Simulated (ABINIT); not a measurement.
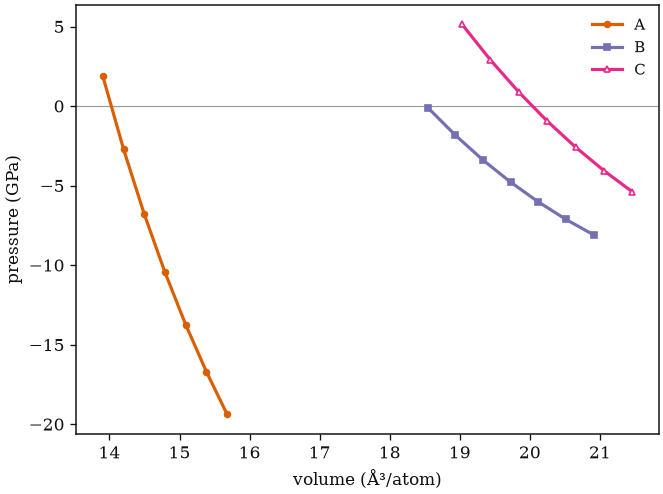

Plotted: pressure against volume, with one curve for each compound, for AlP, HfN and ZnS (all in space group F-43m (No. 216)). The labels are replaced by letters.

Method: plane-wave DFT, no spin polarisation; energies at scaled volumes of the given cell, shape and fractions fixed, counted from the fit's minimum, third-order Birch-Murnaghan fit (ABINIT 10.8.3). Level: LDA.

```
       setting             value
   occupations       Fermi–Dirac
smearing width           0.05 eV
    potentials  JTH PAW LDA v2.0
```

Which letter stands for which compound?

A: HfN; B: ZnS; C: AlP.

Keep in mind: the fit and the printed pressures may not fully agree, or the minimum may lie near the end of the range (ZnS); pressures at fixed basis lie under the slope of the energies.

Run times: 3 timed runs behind this (LDA equation of state; inputs of 2 atoms) took 44 s to 2.5 min of wall time each, on one thread of AMD EPYC 9R45 (Zen 5) or Intel Xeon 6975P-C (Granite Rapids). The hosts were shared with other jobs, which can slow a run.
